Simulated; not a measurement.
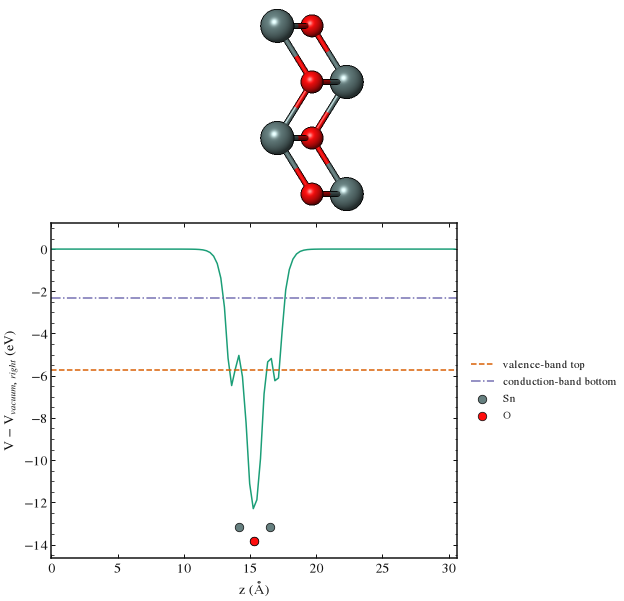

Plane-averaged electrostatic potential energy of an electron across the slab; circles at the bottom mark the heights of the atoms. The structure is drawn too.

Calculation on SnO (slab), 4 atoms in the cell.

Method: DFT r2SCAN, scalar-relativistic, plane waves, PAW, no spin polarisation, 6×6×1 k mesh, 500 eV cutoff.

What are the ionisation potential and the electron affinity of the slab?

From the vacuum level at the right face the ionisation potential is 5.72 eV and the electron affinity 2.31 eV; the left face gives the same. The slab's gap, their difference before rounding, is 3.41 eV. The two vacuum levels agree, so the slab has no net dipole along its normal.

How thick are slab and vacuum?

The outermost atoms are 2.4 Å apart, which leaves 28.3 Å of vacuum in a cell 30.6 Å high.

The atoms aren't at rest in this cell (largest force 0.5 eV/Å), so the relaxed material can differ.

Run time: the r2SCAN single point behind this (4 atoms in its input) needed 40 s of wall time on 2 threads of Arm Neoverse N1, with a peak memory of 1.5 GiB. The host was shared with other jobs. The program was a development build.
